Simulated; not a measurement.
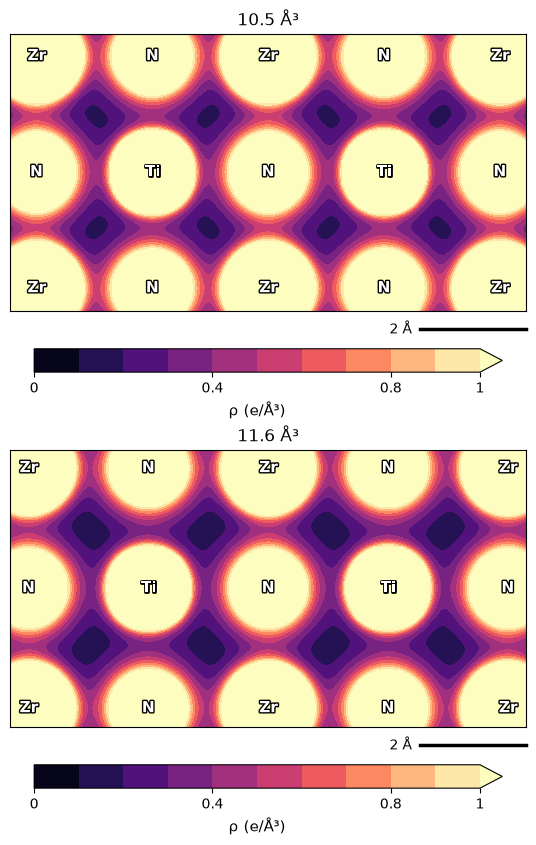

ZrTiN2. The valence electron density of cells scaled evenly to different volumes (given per atom above each panel), on the (11̄0) plane of each (indices in the axes of the cell below), at one length scale and on one colour scale.

A structure from a database of computed crystals, not necessarily the ambient phase.

Computed with Kohn-Sham DFT of a periodic cell, r2SCAN, built-in PAW.

In a PAW calculation such maps are meaningful between the atoms, not at the nuclei.

The largest cell:

```yaml
crystal:
  lattice:
    - [3.20031, 0.00000, 0.00000]
    - [0.00000, 3.20031, 0.00000]
    - [0.00000, 0.00000, 4.51835]
  atoms:
    - { symbol: Zr, position: [0.00000, 0.00000, 0.00000] }
    - { symbol: Ti, position: [0.50000, 0.50000, 0.50000] }
    - { symbol: N, position: [0.50000, 0.50000, 0.00000] }
    - { symbol: N, position: [0.00000, 0.00000, 0.50000] }
```

| volume (Å³/atom) | Ti–N contact in the plane (Å) | ρ at its midpoint (e/Å³) | pressure (GPa) | 
| --- | --- | --- | --- |
| 10.46 | 2.184 | 0.434 | 13.0 | 
| 11.12 | 2.230 | ? | ? | 
| 11.57 | 2.259 | 0.378 | −13.7 | 

Estimate the missing row, and compare with the calculation.

Answer. Over the known rows ln ρ falls by 1.84 per Å of Ti–N distance (the line through the two), which gives 0.399 e/Å³ at 2.230 Å; the calculation gives 0.400 e/Å³. For the pressure, a straight line in volume between the neighbouring rows gives −2.9 GPa; the calculation gives −4.6, lower because pressure rises ever faster on compression.

Wall times with 4 atoms in the input: r2SCAN single point (2 runs), 5.6 to 6.2 s each; r2SCAN band structure, 9.3 s. They ran on 2 threads of Arm Neoverse V1. Launch command: `dft run input.yaml --threads 2 --pin off --max-ram 5632MiB --backend cpu --events-out ev --progress --plain --runs-dir out`. Each time covers all that its run computed. The hosts were shared, so the times are rough. The program was a development build.
